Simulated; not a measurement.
**Run report: Zn₈O₇ (charge +2), nudged elastic band (part 3 of 3)**

Continued. System: Zn₈O₇ (defect cell, 15 atoms in the cell, total charge +2). Method: DFT PBE, scalar-relativistic, plane waves, PAW, no spin polarisation; cutoff 420 eV, 4×4×4 k-mesh, Gaussian smearing of 0.05 eV. The structure derives from an entry of the Crystallography Open Database. It belongs to a series of runs on one base structure; here: band between the two ends.

Geometry of the input (Å; fractional positions):
```
-3.2795  0.0000  -5.2931
-3.2795  0.0000  5.2931
3.2795  5.6802  0.0000
Zn 0.7010  0.6396  0.3406
Zn 0.1675  0.1675  0.3350
Zn 0.6625  0.6653  0.8298
Zn 0.1645  0.1673  0.8298
Zn 0.0307  0.5487  0.1416
Zn 0.5929  0.1109  0.1416
Zn 0.0811  0.5888  0.6699
Zn 0.5951  0.1160  0.7111
O  0.9772  0.3589  0.3362
O  0.4735  0.8520  0.8314
O  0.9794  0.3579  0.8314
O  0.8930  0.7751  0.1666
O  0.3916  0.2736  0.1666
O  0.8921  0.7792  0.6712
O  0.3931  0.2707  0.6638
```

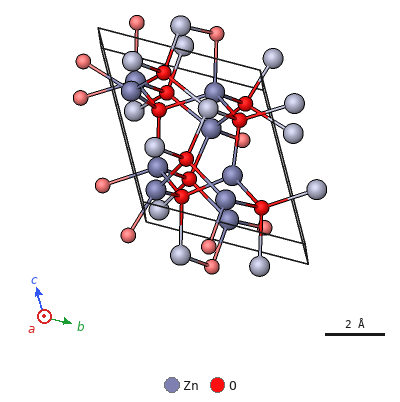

**Figure 1.** The starting structure (ball-and-stick view of the cell of the calculation, seen at an oblique angle; neighbours outside the cell are drawn fainter).

Key numbers:

- outcome: converged
- highest image above the start: 0.997 eV
- highest image above the end: 0.997 eV
- electrons treated: 136
- hardware: 4 threads of Intel Xeon @ 2.50GHz (Skylake/Cascade Lake), 16 GiB of memory available, shared host
- wall time: 17 min (CPU time 57 min)
- peak memory: 2.5 GiB

Notes:

The order of the saddle point was not checked.
